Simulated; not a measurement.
# AlN: a trial structure relaxed

Where does this trial cell of AlN go when cell and atoms are let free?

Computed with an electronic-structure code (DFT PBE, scalar-relativistic, plane waves, PAW, unless a step's input says otherwise).

**The experiment to reproduce.**

From a printed reference work, monograph, for a bulk crystal of AlN: lattice constant a 3.11197 ± 0.00002 Å.

From “Self-assembly of well-separated AlN nanowires directly on sputtered metallic TiN films”, 2019, arxiv:1910.07391, for a bulk crystal of AlN: lattice constant c 4.9808 Å.

How close the calculation comes is told below.

## Step 1: Starting point

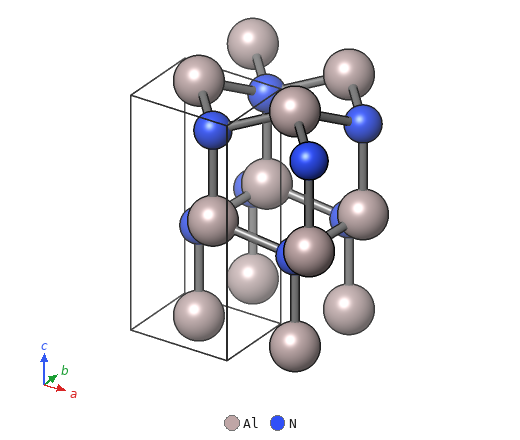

Start, viewed slightly off an axis; aluminium light grey, nitrogen blue. 2×2×1 cells are drawn. Atoms on the faces are drawn again on the opposite ones.

As a file:

```
CELL_PARAMETERS angstrom
3.11100 0.00000 0.00000
-1.55550 2.69421 0.00000
0.00000 0.00000 4.97800
ATOMIC_POSITIONS crystal
Al 0.33333 0.66667 0.00000
Al 0.66667 0.33333 0.50000
N 0.33333 0.66667 0.38500
N 0.66667 0.33333 0.88500
```

The start is a polymorph listed in a database, not an invented cell.

## Step 2: A first look at the guess

input.yaml reads:

```yaml
crystal:
  lattice:
    - [3.11100221, 0.0, 0.0]
    - [-1.55550111, 2.69420695, 0.0]
    - [0.0, 0.0, 4.97800016]
  atoms:
    - { symbol: Al, position: [0.33333333, 0.66666667, 0.0] }
    - { symbol: Al, position: [0.66666667, 0.33333333, 0.5] }
    - { symbol: "N", position: [0.33333333, 0.66666667, 0.38499999] }
    - { symbol: "N", position: [0.66666667, 0.33333333, 0.88499999] }
basis:
  ecutwfc: 420
kpoints:
  mp_grid: { grid: [6, 6, 4] }
hamiltonian:
  xc: pbe
scf:
  occupations: { method: gaussian, width: 0.1 }
  lower_state_search: "off"
output:
  forces: true
  stress: true
  eigenvalues: true
```

The run is started by

```console
$ dft run input.yaml --threads 1 --pin off --max-ram 2560MiB --backend cpu --events-out ev --progress --plain --runs-dir out
```

What it wrote (excerpt; [...] marks lines left out):

```text
[...]
SCF converged after 6 iterations
Free energy (F): -1848.493236 eV
[...]
E sigma→0 (E₀):  -1848.493236 eV
Fermi energy:    9.297328 eV
[...]
--- Forces (eV/Å), atoms counted from 1 ---
  atom   1  Al    -0.00000000     0.00000000     0.17912470
  atom   2  Al     0.00000000     0.00000000     0.17912470
  atom   3  N     -0.00000000    -0.00000000    -0.17914555
  atom   4  N     -0.00000000     0.00000000    -0.17914555
[...]
--- Stress (GPa, compression-positive) ---
        4.663903       0.000000      -0.000000
        0.000000       4.663903      -0.000000
       -0.000000      -0.000000       2.784387
  P = ⅓ Tr σ = 4.0374 GPa (40.374 kbar)
--- Band table (eV; the first three rows and the last of 21) ---
  k-point 0: bands = ["-8.0177", "-5.8725", "1.1964", "6.2760", "6.2760", "6.9261", "6.9261", "7.2205", "11.3741", "13.8416", "17.8247", "18.3178"]
[...]
```

It took 3.2 s on 1 thread of Intel Xeon at 2.70GHz, shared host; peak memory 0.3 GiB.

From the probe: pressure 4.0 GPa, largest force 0.18 eV/Å, gap on this mesh 4.15 eV. A cheap, loose relaxation comes first.

## Step 3: Coarse relaxation

input.yaml, as its differences from that of step 2:

```diff
@@ -23 +23,6 @@
   eigenvalues: true
+relax:
+  adjacent_minimum: "off"
+  f_tol: 0.04
+  max_steps: 70
+  cell: { stress_tol: 0.4 }
```

The run is started by

```console
$ dft run input.yaml --threads 1 --pin off --max-ram 2560MiB --backend cpu --events-out ev --progress --plain --runs-dir out
```

What it wrote:

```text
Warning: RAYON_NUM_THREADS=1 ignored (pool sized by the plan → 1); use --threads N
Engine: dft, x86_64-unknown-linux-gnu
Pseudopotentials: kind: paw
Pseudopotential: Al, paw, valence charge 3, recommended cutoff 420 eV (normal), Al.paw
Pseudopotential: N, paw, valence charge 5, recommended cutoff 420 eV (normal), N.paw
Functional definition: PBE
  parameter kappa = 0.804
  parameter beta = 0.06672455060314922
  exchange = pbe_x(kappa = kappa, mu = beta*pi^2/3)
  correlation = pbe_c(beta = beta)
Crystal: 4 atoms, lattice volume = 41.724 Å³
Basis set: ecut = 420 eV, 809 PW (Γ), exchange–correlation on 48×48×72 points (8 copies of the dense FFT grid, shifted against one another)
Bands: 12, of which v1, the nominal top of the filled ones, is band 8 counted from 1 (7 counted from 0)
Symmetry: 12 space group operations
Space group: P63mc (ITA 186), of the structure as read, at distance tolerance 3.5e-5 Å
k-points: 21 of 144 (time reversal used)
Non-local potential: Al, projectors of the file, l = 0: 2, l = 1: 2, l = 2: 1
Non-local potential: N, projectors of the file, l = 0: 2, l = 1: 2, l = 2: 1
PAW form: soft (Blöchl's): semilocal exchange-correlation on the pseudo side does not see the compensation charge
PAW one-centre angular grid: Al, 110 points (default); XC on 64 Gauss nodes
PAW one-centre angular grid: N, 110 points (default); XC on 64 Gauss nodes
Initial density: superposition of atomic densities (neutral atoms: chi_scale 0, normalization atom), corrected by the library's trained network
Initial wavefunctions: pseudopotential atomic-orbital guess
Functional: x = pbe(κ = 0.804, μ = 0.2195149727645171), c = pbe(β = 0.06672455060314922)
SCF iter   1: F=—  HF=-1848.493012 eV  |F-HF|=—  |Δ(HF+E_count)|=         —  Δρ=8.16e-4  dr2=1.25e-4  ethr=1.77e-3  ⟨swp⟩=5.3  Hψ=1604  notcnv=0
preconditioner: auto → none  [insulator: Δε(μ)=4.150 eV  Ē_g=13.141 eV  σ=0.100 eV  W_gap=1.00  n_scr=2 (ndim 8)  ℏωp=23.0 eV  f_vac=0.000  D(μ)=0.00/eV (n_scr^D=0)  ε∞_Penn≈4.1]
SCF iter   2: F=—  HF=-1848.493312 eV  |F-HF|=—  |Δ(HF+E_count)|=   3.00e-4  Δρ=4.00e-4  dr2=2.08e-5  ethr=7.80e-7  ⟨swp⟩=2.3  Hψ=569  notcnv=0
SCF iter   3: F=—  HF=-1848.493234 eV  |F-HF|=—  |Δ(HF+E_count)|=   7.81e-5  Δρ=5.78e-5  dr2=6.02e-7  ethr=1.30e-7  ⟨swp⟩=2.4  Hψ=426  notcnv=0
iter 4 did not close the SCF: its close was put off for the readings that it lacked (scf_convergence_deferred on its scf_iter line)
SCF iter   4: F=-1848.493236 eV  HF=-1848.493236 eV  |F-HF|=8.12e-9  |Δ(HF+E_count)|=   1.50e-6  Δρ=9.77e-6  dr2=1.64e-8  ethr=3.76e-9  ⟨swp⟩=2.0  Hψ=404  notcnv=0
iter 5 did not close the SCF: its close was put off for the readings that it lacked (scf_convergence_deferred on its scf_iter line)
SCF iter   5: F=-1848.493236 eV  HF=-1848.493236 eV  |F-HF|=1.22e-9  |Δ(HF+E_count)|=   1.06e-8  Δρ=2.88e-6  dr2=1.76e-9  ethr=1.03e-10  ⟨swp⟩=2.6  Hψ=442  notcnv=0
SCF iter   6: F=-1848.493236 eV  HF=-1848.493236 eV  |F-HF|=7.73e-12  |Δ(HF+E_count)|=  5.53e-10  Δρ=2.83e-7  dr2=1.35e-11  ethr=1.10e-11  ⟨swp⟩=2.2  Hψ=819  notcnv=0
SCF 1 converged in 6 iterations: F = -1848.493236 eV  dr2 = 1.35e-11
relax step   1: F+E_penalty+E_count = -1848.49323579 eV  Δ(F+E_penalty+E_count) = +0.000e0 eV  max|allowed force component| = 1.791e-1 eV/Å  Δτ_max = 0.0000 Å  P = +4.037 GPa  Ω = 41.724 Å³  (6 SCF iters, dr2 threshold 1.00e-7 eV, accepted)
Crystal: 4 atoms, lattice volume = 42.143 Å³
Basis set: ecut = 420 eV, 833 PW (Γ), exchange–correlation on 48×48×72 points (8 copies of the dense FFT grid, shifted against one another)
Initial density: handed on by an earlier stage of this run
Initial wavefunctions: those handed on with the density
iter 1 solved again at ethr=1.62e-5 eV; its pass at ethr=3.10e-3 eV (dr2=2.59e-3 eV) is discarded
SCF iter   1: F=—  HF=-1848.501929 eV  |F-HF|=—  |Δ(HF+E_count)|=         —  Δρ=2.35e-3  dr2=2.66e-3  ethr=1.62e-5  ⟨swp⟩=1.0  Hψ=1528  notcnv=0
preconditioner: auto → none  [insulator: Δε(μ)=4.070 eV  Ē_g=13.050 eV  σ=0.100 eV  W_gap=1.00  n_scr=2 (ndim 8)  ℏωp=22.9 eV  f_vac=0.000  D(μ)=0.00/eV (n_scr^D=0)  ε∞_Penn≈4.1]
SCF iter   2: F=—  HF=-1848.501161 eV  |F-HF|=—  |Δ(HF+E_count)|=   7.68e-4  Δρ=4.16e-4  dr2=8.13e-5  ethr=1.62e-5  ⟨swp⟩=2.2  Hψ=378  notcnv=0
SCF iter   3: F=—  HF=-1848.500980 eV  |F-HF|=—  |Δ(HF+E_count)|=   1.81e-4  Δρ=1.58e-4  dr2=7.27e-6  ethr=5.08e-7  ⟨swp⟩=2.0  Hψ=404  notcnv=0
iter 4 did not close the SCF: its close was put off for the readings that it lacked (scf_convergence_deferred on its scf_iter line)
SCF iter   4: F=-1848.500979 eV  HF=-1848.500979 eV  |F-HF|=7.02e-9  |Δ(HF+E_count)|=   4.05e-7  Δρ=1.12e-5  dr2=2.81e-8  ethr=4.55e-8  ⟨swp⟩=2.1  Hψ=422  notcnv=0
iter 5 did not close the SCF: its close was put off for the readings that it lacked (scf_convergence_deferred on its scf_iter line)
SCF iter   5: F=-1848.500979 eV  HF=-1848.500979 eV  |F-HF|=2.41e-9  |Δ(HF+E_count)|=   1.08e-8  Δρ=3.13e-6  dr2=1.71e-9  ethr=1.75e-10  ⟨swp⟩=2.5  Hψ=425  notcnv=0
SCF iter   6: F=-1848.500979 eV  HF=-1848.500979 eV  |F-HF|=1.14e-12  |Δ(HF+E_count)|=   2.80e-9  Δρ=2.47e-7  dr2=1.83e-11  ethr=1.07e-11  ⟨swp⟩=1.0  Hψ=732  notcnv=0
SCF 2 converged in 6 iterations: F = -1848.500979 eV  dr2 = 1.83e-11
relax step   2: F+E_penalty+E_count = -1848.50097948 eV  Δ(F+E_penalty+E_count) = -7.744e-3 eV  max|allowed force component| = 1.346e-1 eV/Å  Δτ_max = 0.0025 Å  P = +1.949 GPa  Ω = 42.143 Å³  energy of the carried Pulay correction = -1.279e-3 eV  (6 SCF iters, dr2 threshold 4.00e-7 eV, accepted)
Crystal: 4 atoms, lattice volume = 42.567 Å³
iter 1 solved again at ethr=1.73e-5 eV; its pass at ethr=3.10e-3 eV (dr2=2.76e-3 eV) is discarded
SCF iter   1: F=—  HF=-1848.504621 eV  |F-HF|=—  |Δ(HF+E_count)|=         —  Δρ=2.43e-3  dr2=2.84e-3  ethr=1.73e-5  ⟨swp⟩=1.0  Hψ=1530  notcnv=0
preconditioner: auto → none  [insulator: Δε(μ)=4.011 eV  Ē_g=12.971 eV  σ=0.100 eV  W_gap=1.00  n_scr=8 (ndim 8)  ℏωp=22.8 eV  f_vac=0.000  D(μ)=0.00/eV (n_scr^D=0)  ε∞_Penn≈4.1]
SCF iter   2: F=—  HF=-1848.503777 eV  |F-HF|=—  |Δ(HF+E_count)|=   8.43e-4  Δρ=4.74e-4  dr2=9.85e-5  ethr=1.73e-5  ⟨swp⟩=2.3  Hψ=382  notcnv=0
SCF iter   3: F=—  HF=-1848.503592 eV  |F-HF|=—  |Δ(HF+E_count)|=   1.85e-4  Δρ=1.68e-4  dr2=7.79e-6  ethr=6.16e-7  ⟨swp⟩=2.0  Hψ=405  notcnv=0
iter 4 did not close the SCF: its close was put off for the readings that it lacked (scf_convergence_deferred on its scf_iter line)
SCF iter   4: F=-1848.503592 eV  HF=-1848.503592 eV  |F-HF|=1.07e-8  |Δ(HF+E_count)|=   2.58e-7  Δρ=1.53e-5  dr2=5.52e-8  ethr=4.87e-8  ⟨swp⟩=2.0  Hψ=419  notcnv=0
iter 5 did not close the SCF: its close was put off for the readings that it lacked (scf_convergence_deferred on its scf_iter line)
SCF iter   5: F=-1848.503592 eV  HF=-1848.503592 eV  |F-HF|=2.87e-9  |Δ(HF+E_count)|=   1.92e-8  Δρ=3.42e-6  dr2=2.00e-9  ethr=3.45e-10  ⟨swp⟩=2.6  Hψ=421  notcnv=0
SCF iter   6: F=-1848.503592 eV  HF=-1848.503592 eV  |F-HF|=7.28e-12  |Δ(HF+E_count)|=   3.25e-9  Δρ=2.35e-7  dr2=1.91e-11  ethr=1.25e-11  ⟨swp⟩=1.0  Hψ=745  notcnv=0
SCF 3 converged in 6 iterations: F = -1848.503592 eV  dr2 = 1.91e-11
relax step   3: F+E_penalty+E_count = -1848.50359221 eV  Δ(F+E_penalty+E_count) = -2.613e-3 eV  max|allowed force component| = 4.072e-2 eV/Å  Δτ_max = 0.0041 Å  P = -0.074 GPa  Ω = 42.567 Å³  energy of the carried Pulay correction = -2.559e-3 eV  (6 SCF iters, dr2 threshold 4.00e-7 eV, accepted)
Crystal: 4 atoms, lattice volume = 42.546 Å³
iter 1 solved again at ethr=4.76e-7 eV; its pass at ethr=3.10e-3 eV (dr2=7.62e-5 eV) is discarded
SCF iter   1: F=—  HF=-1848.503924 eV  |F-HF|=—  |Δ(HF+E_count)|=         —  Δρ=4.08e-4  dr2=7.97e-5  ethr=4.76e-7  ⟨swp⟩=2.5  Hψ=1627  notcnv=0
preconditioner: auto → none  [insulator: Δε(μ)=4.048 eV  Ē_g=12.989 eV  σ=0.100 eV  W_gap=1.00  n_scr=2 (ndim 8)  ℏωp=22.8 eV  f_vac=0.000  D(μ)=0.00/eV (n_scr^D=0)  ε∞_Penn≈4.1]
SCF iter   2: F=—  HF=-1848.503745 eV  |F-HF|=—  |Δ(HF+E_count)|=   1.79e-4  Δρ=1.42e-4  dr2=7.48e-6  ethr=4.76e-7  ⟨swp⟩=2.8  Hψ=415  notcnv=0
SCF iter   3: F=—  HF=-1848.503744 eV  |F-HF|=—  |Δ(HF+E_count)|=   5.70e-7  Δρ=3.69e-5  dr2=2.89e-7  ethr=4.67e-8  ⟨swp⟩=2.0  Hψ=408  notcnv=0
iter 4 did not close the SCF: its close was put off for the readings that it lacked (scf_convergence_deferred on its scf_iter line)
SCF iter   4: F=-1848.503744 eV  HF=-1848.503744 eV  |F-HF|=2.10e-9  |Δ(HF+E_count)|=   1.00e-7  Δρ=4.23e-6  dr2=5.01e-9  ethr=1.80e-9  ⟨swp⟩=2.0  Hψ=403  notcnv=0
iter 5 did not close the SCF: its close was put off for the readings that it lacked (scf_convergence_deferred on its scf_iter line)
SCF iter   5: F=-1848.503744 eV  HF=-1848.503744 eV  |F-HF|=1.27e-10  |Δ(HF+E_count)|=  4.77e-12  Δρ=9.65e-7  dr2=1.36e-10  ethr=3.13e-11  ⟨swp⟩=2.2  Hψ=380  notcnv=0
SCF iter   6: F=-1848.503744 eV  HF=-1848.503744 eV  |F-HF|=3.18e-12  |Δ(HF+E_count)|=  1.50e-10  Δρ=1.17e-7  dr2=2.24e-12  ethr=1.00e-12  ⟨swp⟩=1.0  Hψ=764  notcnv=0
SCF 4 converged in 6 iterations: F = -1848.503744 eV  dr2 = 2.24e-12
relax step   4: F+E_penalty+E_count = -1848.50374431 eV  Δ(F+E_penalty+E_count) = -1.521e-4 eV  max|allowed force component| = 5.408e-3 eV/Å  Δτ_max = 0.0027 Å  P = +0.051 GPa  Ω = 42.546 Å³  energy of the carried Pulay correction = -2.497e-3 eV  (6 SCF iters, dr2 threshold 1.04e-7 eV, accepted)
Initial wavefunctions: pseudopotential atomic-orbital guess (no wavefunctions were taken with the density)
iter 1 solved again at ethr=2.05e-8 eV; its pass at ethr=3.10e-3 eV (dr2=3.29e-6 eV) is discarded
SCF iter   1: F=—  HF=-1848.506656 eV  |F-HF|=—  |Δ(HF+E_count)|=         —  Δρ=1.15e-4  dr2=7.93e-7  ethr=2.05e-8  ⟨swp⟩=3.1  Hψ=2328  notcnv=0
preconditioner: auto → none  [insulator: Δε(μ)=4.048 eV  Ē_g=12.988 eV  σ=0.100 eV  W_gap=1.00  n_scr=2 (ndim 8)  ℏωp=22.8 eV  f_vac=0.000  D(μ)=0.00/eV (n_scr^D=0)  ε∞_Penn≈4.1]
SCF iter   2: F=—  HF=-1848.506504 eV  |F-HF|=—  |Δ(HF+E_count)|=   1.52e-4  Δρ=5.49e-5  dr2=1.47e-7  ethr=4.95e-9  ⟨swp⟩=2.0  Hψ=420  notcnv=0
SCF iter   3: F=—  HF=-1848.506505 eV  |F-HF|=—  |Δ(HF+E_count)|=   9.05e-7  Δρ=8.60e-6  dr2=4.53e-9  ethr=9.17e-10  ⟨swp⟩=2.0  Hψ=420  notcnv=0
iter 4 did not close the SCF: its close was put off for the readings that it lacked (scf_convergence_deferred on its scf_iter line)
SCF iter   4: F=-1848.506505 eV  HF=-1848.506505 eV  |F-HF|=2.39e-10  |Δ(HF+E_count)|=   2.35e-8  Δρ=1.22e-6  dr2=1.89e-10  ethr=2.83e-11  ⟨swp⟩=2.0  Hψ=420  notcnv=0
iter 5 did not close the SCF: its close was put off for the readings that it lacked (scf_convergence_deferred on its scf_iter line)
SCF iter   5: F=-1848.506505 eV  HF=-1848.506505 eV  |F-HF|=2.27e-13  |Δ(HF+E_count)|=  2.54e-10  Δρ=1.31e-7  dr2=4.12e-12  ethr=1.18e-12  ⟨swp⟩=2.3  Hψ=426  notcnv=0
SCF iter   6: F=-1848.506505 eV  HF=-1848.506505 eV  |F-HF|=9.09e-13  |Δ(HF+E_count)|=  1.36e-12  Δρ=1.51e-8  dr2=2.77e-14  ethr=1.00e-12  ⟨swp⟩=1.3  Hψ=638  notcnv=0
SCF 5 converged in 6 iterations: F = -1848.506505 eV  dr2 = 2.77e-14
relax step   5: F+E_penalty+E_count = -1848.50650539 eV  Δ(F+E_penalty+E_count) = -2.761e-3 eV  max|allowed force component| = 5.494e-3 eV/Å  Δτ_max = 0.0000 Å  P = +0.168 GPa  Ω = 42.546 Å³  stress off target by 2.77e-1 GPa  SCF on the basis re-selected at this cell (its energy is not comparable with the rows above)  (6 SCF iters)
basis re-selected at this cell: Δ(F+E_penalty+E_count) = -2.761e-3 eV, ΔP = +0.118 GPa vs the last step (what re-selecting the basis moved, of the pressure what is left beyond the Pulay correction that the steps carried, after the strain that the cell walked since its last selection, with what the two solves' SCF thresholds leave and, on support functions, any second-order correction that the steps lacked; it is no measure of the basis error at this ecutwfc). This SCF's stress stands 2.77e-1 GPa from its target on what of the cell is left free (relax.cell.stress_tol is 4.00e-1 GPa) and its largest allowed force component is 5.49e-3 eV/Å (relax.f_tol is 4.00e-2 eV/Å): within both
SCF converged after 6 iterations
Free energy (F): -1848.506505 eV
Harris-Foulkes:  -1848.506505 eV  (|F-HF|=9.09e-13)
Internal energy: -1848.506505 eV  (E = F + TS)
E sigma→0 (E₀):  -1848.506505 eV
Fermi energy:    8.967844 eV
--- Per-component energies (eV) ---
  E_band       = 27.972827
  E_kinetic    = 317.402364
  E_local      = -451.465638  (includes V_loc(G=0)·N_el)
  E_nonlocal   = 110.517871
  E_hartree    = 156.603078
  E_xc         = -203.270935
  E_vxc        = -215.406916  (∫ρ·V_xc dr)
  E_paw        = -1190.080336  (= ΣΔE_a)
  E_vpaw       = -46.281207  (= ΣTr[D̂ρ^β])
  E_aug_tail   = 0.000195  (compensation charges beyond the density's cutoff)
  E_ewald      = -588.213105
  E_smearing   = -0.000000  (= −TS)
  E_closure    = 0.000000  (closes the sum)
  Σ components = -1848.506505   (vs F -1848.506505, Δ=0.00e0)
--- Forces (eV/Å), atoms counted from 1 ---
  atom   1  Al    -0.00000000     0.00000000    -0.00550527
  atom   2  Al     0.00000000    -0.00000000    -0.00550527
  atom   3  N      0.00000000     0.00000000     0.00548244
  atom   4  N     -0.00000000     0.00000000     0.00548244
  max |Σ_I F_I| component: 4.56e-5 eV/Å
--- Stress (GPa, compression-positive) ---
        0.277416      -0.000000       0.000000
       -0.000000       0.277416      -0.000000
       -0.000000      -0.000000      -0.049714
  P = ⅓ Tr σ = 0.1684 GPa (1.684 kbar)
--- Band table (eV; the first three rows and the last of 21) ---
  k-point 0: bands = ["-8.1075", "-6.0320", "1.0475", "6.1166", "6.1166", "6.7528", "6.7528", "6.9440", "10.9917", "13.4832", "17.4022", "18.0052"]
  k-point 1: bands = ["-7.8771", "-6.4472", "1.8233", "5.7414", "6.2049", "6.2049", "6.6551", "6.6551", "11.9623", "13.5951", "17.0736", "17.9775"]
  k-point 2: bands = ["-7.2452", "-7.2452", "3.6471", "3.6471", "6.4257", "6.4257", "6.4257", "6.4257", "13.2687", "13.2687", "17.1288", "17.1288"]
  k-point 20: bands = ["-5.6351", "-5.6351", "2.1836", "2.1836", "3.1709", "3.1709", "6.1601", "6.1601", "14.3015", "14.3015", "14.6661", "14.6661"]
--- Relaxed structure (4 steps of the walk, 4 accepted, 1 SCFs on fresh bases) ---
  F+E_penalty+E_count = -1848.50650539 eV   max|allowed force component| = 5.494e-3 eV/Å   (the final SCF, on the basis selected at the relaxed cell)
  cell:  # Å, volume = 42.5464 Å³
    - [3.1280891143561824, 2.902606654614387e-9, 1.3429314066422745e-18]
    - [-1.564044559691822, 2.709004636882717, 4.940414867619734e-20]
    - [2.148861458763531e-18, 1.3319282125763403e-18, 5.020809081480955]
  atoms:
    - { symbol: Al, position: [0.33333333333333326, 0.6666666666666665, 0.001874233536045243] }
    - { symbol: Al, position: [0.6666666666666666, 0.33333333333333326, 0.5018742335360453] }
    - { symbol: N, position: [0.33333333333333326, 0.6666666666666665, 0.38312575646395486] }
    - { symbol: N, position: [0.6666666666666666, 0.33333333333333326, 0.8831257564639547] }
```

Wall time 11 s (1 thread of Intel Xeon at 2.70GHz, shared host); peak memory 0.33 GiB.

Step by step:

| step | energy from step 1 (eV/cell) | largest force component (eV/Å) | pressure (GPa) | volume (Å³) |
| --- | --- | --- | --- | --- |
| 1 | 0.0000 | 0.1791 | 4.04 | 41.72 |
| 2 | -0.0077 | 0.1346 | 1.95 | 42.14 |
| 3 | -0.0104 | 0.0407 | -0.07 | 42.57 |
| 4 | -0.0105 | 0.0054 | 0.05 | 42.55 |
| 5 | -0.0133 | 0.0055 | 0.17 | 42.55 |

Step 1 is the start. Step 5 repeats the geometry before it on a plane-wave basis chosen anew for that cell, so its energy need not be comparable with the rows above.

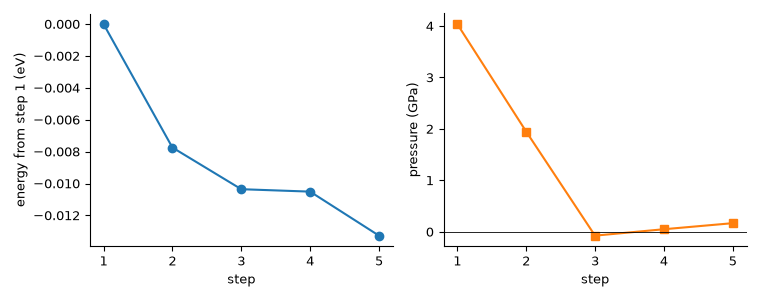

Energy and pressure along the relaxation.

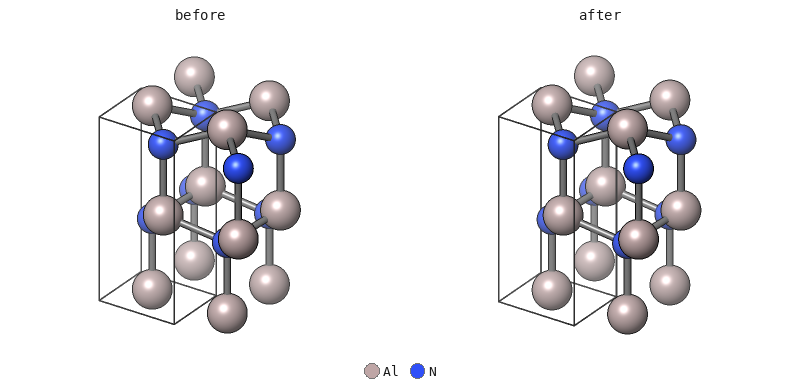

Before and after, at one scale. The change is too small to see at this scale.

|  | before | after | change |
| --- | --- | --- | --- |
| a (Å) | 3.111 | 3.128 | +0.5 % |
| b (Å) | 3.111 | 3.128 | +0.5 % |
| c (Å) | 4.978 | 5.021 | +0.9 % |
| volume (Å³/atom) | 10.43 | 10.64 | +2.0 % |
| shortest distance (Å) | 1.885 | 1.902 | +0.9 % |
| space group (0.01 Å) | P6_3mc | P6_3mc | same |

The run keeps the 12 symmetry operations of the start, so it could not have lowered the symmetry.

[end of part 1 of 2]
